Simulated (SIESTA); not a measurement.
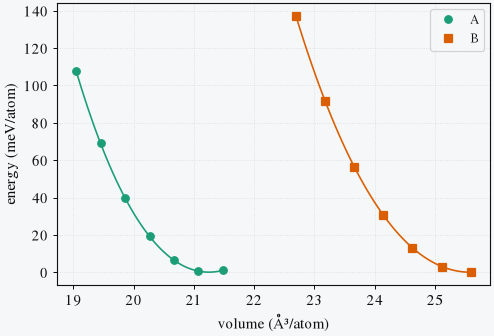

The figure compares two calculations of the energy against volume, each curve from its own zero. The first is for Te₂Pt, space group P-3m1 (No. 164).

The cell holds 3 atoms.

Method: DFT in numerical atomic orbitals with pseudopotentials, no spin polarisation; energies at scaled volumes of the given cell, shape and fractions fixed, counted from the fit's minimum, third-order Birch-Murnaghan fit (SIESTA 5.4.2). Level: PBEsol.

```
         setting                                                                     value
          k mesh                                                                     8×8×5
     occupations                                                               Fermi–Dirac
  smearing width                                                                   0.05 eV
      potentials  PseudoDojo 0.4 standard, converted to PSML, two zetas on semicore shells
program settings                                             basis DZP, mesh cutoff 800 Ry
```

In the second, Te is replaced by Se on all its sites, which gives PtSe₂ in the same structure.

**Which of A and B is the second calculation, and what did the change do?**

A. The equilibrium volume falls from 25.58 to 21.25 Å³/atom (−17 %) and the bulk modulus rises from 109 to 123 GPa (+13 %).

For Te₂Pt, limits of the calculation: the fit and the printed pressures may not fully agree, or the minimum may lie near the end of the range; mulliken charges of long orbitals; short basis over semicore shells; spin-orbit coupling left out, heavy elements; the atomic fractions, and in a volume scan the shape, are frozen while scaling, which makes layered, chain and framework solids too stiff.

For PtSe₂, limits of the calculation: mulliken charges of long orbitals; short basis over semicore shells; spin-orbit coupling left out, heavy elements; the atomic fractions, and in a volume scan the shape, are frozen while scaling, which makes layered, chain and framework solids too stiff.

V0 and the bulk modulus come from third-order Birch–Murnaghan fits.

Cost: of two timed runs behind this (PBEsol equation of state; inputs of 3 atoms), the shorter took 4.9 min of wall time and the longer 6.1 min, on one thread of Arm Neoverse V2 or Intel Xeon 6975P-C (Granite Rapids). The hosts were shared with other jobs, which can slow a run.
